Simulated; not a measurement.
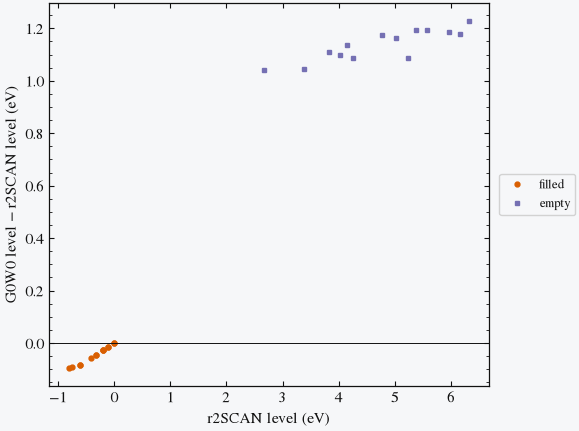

Change of each level from r2SCAN to G0W0 against its r2SCAN energy, both sets counted from their own valence top.

System: antifluorite-type Na2Te, space group Fm-3m, 3 atoms in the primitive cell, relaxed with r2SCAN; cubic a = 7.278 Å. Starting point: r2SCAN, built-in PAW set, no spin polarisation, no spin-orbit coupling, 4×4×4 k mesh, 500 eV cutoff, fixed occupations. Many-body step: G0W0 with empty bands 156, screening cutoff 80 eV and frequency treatment contour deformation.

What does G0W0 do to the gap?

Answer. Over the k points that were corrected, the smallest gap goes from 2.67 eV in r2SCAN (direct at Γ) to 3.71 eV in G0W0 (direct at Γ), a change of +1.04 eV (+39 %).

Is the correction a rigid shift of the empty levels?

Answer. Counted from the valence top, the lowest empty level moves by +1.04 eV at Γ, +1.05 eV at X and +1.14 eV at L; over the 7 points that were corrected the shifts run from +1.04 to +1.16 eV: a spread of 0.12 eV on a mean of 1.10 eV, so one scissor shift describes this level well. The top filled level also moves against the valence top, by −0.08 eV at X.

What are the quasiparticle weights at the band edges?

Answer. The quasiparticle weight (renormalisation factor) lies between 0.77 and 0.82 for the top filled and first empty levels.

| k point | r2SCAN direct gap (eV) | G0W0 direct gap (eV) |
| --- | --- | --- |
| Γ | 2.67 | 3.71 |
| X | 3.98 | 5.11 |
| L | 4.34 | 5.50 |

Spin-orbit coupling is left out, which matters for Te. The k mesh is thin for GW. The PAW data sets were made with another functional. Bands, cutoffs and mesh are finite, so these values aren't at the basis limit.

Time and hardware: the run behind this (3 atoms in its input) took 31 s of wall time on 2 threads of Arm Neoverse V1, with a peak memory of 0.63 GiB. Launch command: `dft run input.yaml --threads 2 --pin off --max-ram 3686MiB --backend cpu --events-out ev --progress --plain --runs-dir out`. The host was shared with other jobs. The program was a development build.
